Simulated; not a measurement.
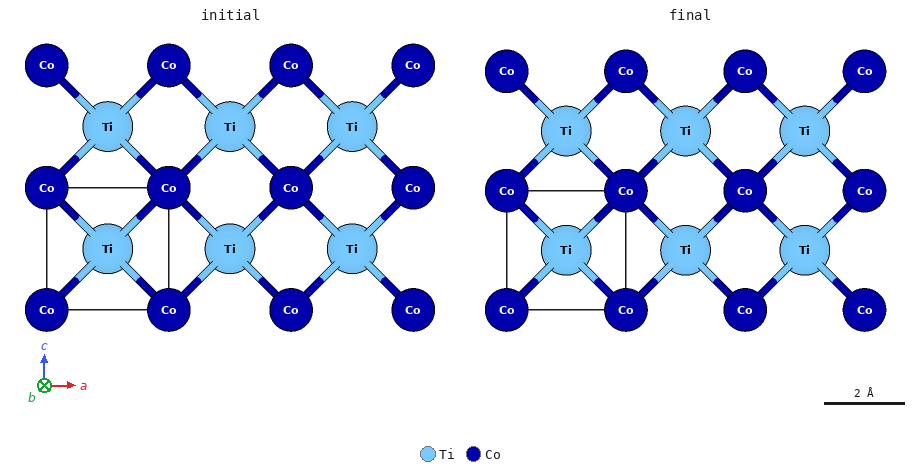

The structure of crystalline TiCo (a generated structure, set up in Pm-3m) (coarse preliminary run) before (left) and after (right) a relaxation, at one scale.

Style: ball-and-stick. Shown: the cell of the calculation, repeated 3 × 1 × 2 with one cell outlined, along the b axis.

Case: Sc → Ti on all its sites, cell and atoms relaxed.

The calculation used DFT r2SCAN, scalar-relativistic, plane waves, PAW. Set-up: plane-wave cutoff 500 eV; k-point mesh 6 × 6 × 6; occupations gaussian; smearing width 0.1 eV; collinear spin; cell and atoms relaxed; force threshold 0.05 eV/Å; at most 60 steps.

Describe what moved and what it gained.

The atoms keep their places relative to the cell (all moves are under 0.005 Å). Cell: a = b = c 3.064 → 2.990 Å (−2.4 %). Volume −7.1 %. Near-neighbour distances that change, for instance: Ti–Ti 3.064 → 2.990 Å, Co–Ti 2.653 → 2.589 Å. The space group stays Pm-3m (No. 221). After 2 accepted moves (3 points after the start) the energy has fallen by 35.0 meV per atom. All forces vanish by symmetry, so only the cell relaxes. The pressure goes from −10.15 to −0.24 GPa. At 1 point the geometry stayed and the basis and grid were re-selected for the new cell (energy shift of 0.6 meV per atom at most each time).

Time and hardware: the r2SCAN cell relaxation behind this (2 atoms in its input) took 24 s of wall time on one thread of Arm Neoverse V1, with a peak memory of 0.34 GiB. Launch command: `dft run input.yaml --threads 1 --pin off --max-ram 2560MiB --backend cpu --events-out ev --progress --plain --runs-dir out`. The host was shared, so the time is rough. The program was a development build.
